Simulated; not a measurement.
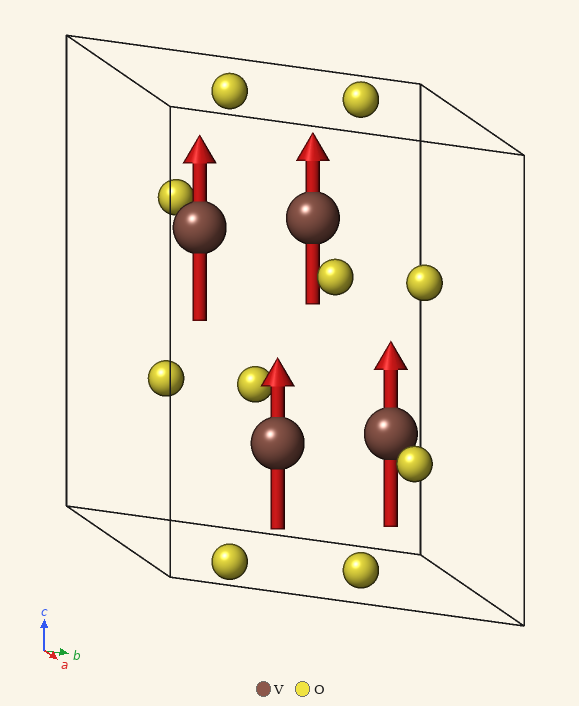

The crystal in a spheres-only representation, seen slightly off an axis. Atoms at the boundary of the cell (the run's own, in a reduced setting) (the box) are drawn once for each face, edge or corner they touch. Arrows are the site magnetic moments above 0.25 μB (those induced on non-metal atoms are left out); longer means larger, and red and blue are up and down (without spin-orbit coupling the axis itself is arbitrary).

This is the state reached for VO₂. Computed with an electronic-structure code, DFT PBE, scalar-relativistic, plane waves, PAW. Settings: wavefunction cutoff 420 eV, k-points about 0.18 Å⁻¹ apart, Gaussian smearing of 0.1 eV, collinear spins.

> Classify the order and state the moments.

Parallel main moments (within this cell). Site moments: 4 V +0.7 to +0.9 μB. The net spin moment of the whole cell is 4.0 μB, including what lies between the atoms and on sites without an arrow.

The initial geometry was a structure listed in the Materials Project. A relaxation with DFT PBE, scalar-relativistic, plane waves, PAW gave the geometry drawn.

The PBE cell relaxation behind this (12 atoms in its input) took 6.1 min on 4 threads of Intel Xeon 6975P-C (Granite Rapids), with a peak memory of 2.1 GiB. Launch command: `dft run input.yaml --threads 4 --pin off --max-ram 10240MiB --backend cpu --events-out ev --progress --plain --runs-dir out`. The host was shared, so the time is rough. The program was a development build.
